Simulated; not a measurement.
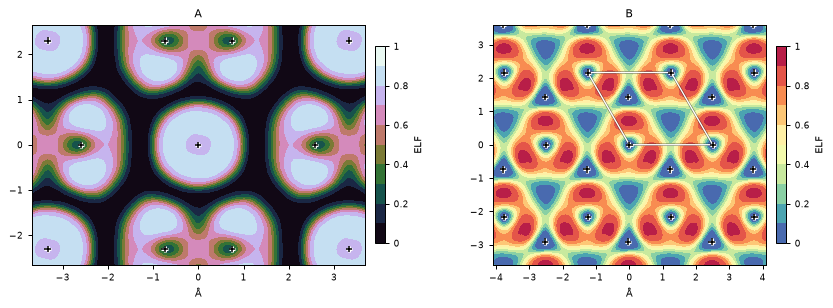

The ELF of 2 systems, each on a plane through atoms (crosses mark nuclei in the plane).

All numbers below come from an electronic-structure code, Kohn-Sham DFT of a periodic cell, PBE, built-in PAW.

System 1: CaO$_{2}$, the (11̄0) plane of the conventional cell. Space group I4/mmm; a structure from a database of computed crystals, not necessarily the ambient phase; computed pressure about 5 GPa in this cell.

System 2: BN, the (001) plane of the conventional cell. Space group P1; a structure from a database of computed crystals, not necessarily the ambient phase; changed on purpose from its base cell (atoms moved at random by about 0.05 A); not relaxed (largest force 1.6 eV/Å); computed pressure about 4 GPa in this cell.

```
N B
1.0
     1.25163    0.00000    2.16609
     1.25163    0.00000   -2.16609
    -1.25163    3.49532    0.00000
N B
1 1
Direct
  0.68508 0.32683 0.98765
  0.00562 0.99074 0.99776
```

Q: Which map belongs to which system?

A: Panel A is system 1, CaO$_{2}$: the plane holds Ca and O. O–O (1.49 Å): the ELF peaks at about 0.65 between the atoms. Panel B is system 2, BN: the plane holds N and B. B–N (1.43 Å): the ELF peaks at about 0.95 between the atoms, as expected for a polar covalent bond.

Of two timed runs behind this (PBE single point; inputs of 2 to 3 atoms), the shorter took 2.4 s of wall time and the longer 13 s, on 2 threads of Arm Neoverse V1. Launch command: `dft run input.yaml --threads 2 --pin off --max-ram 5120MiB --backend cpu --events-out ev --progress --plain --runs-dir out`. The hosts were shared, and the program was a development build.
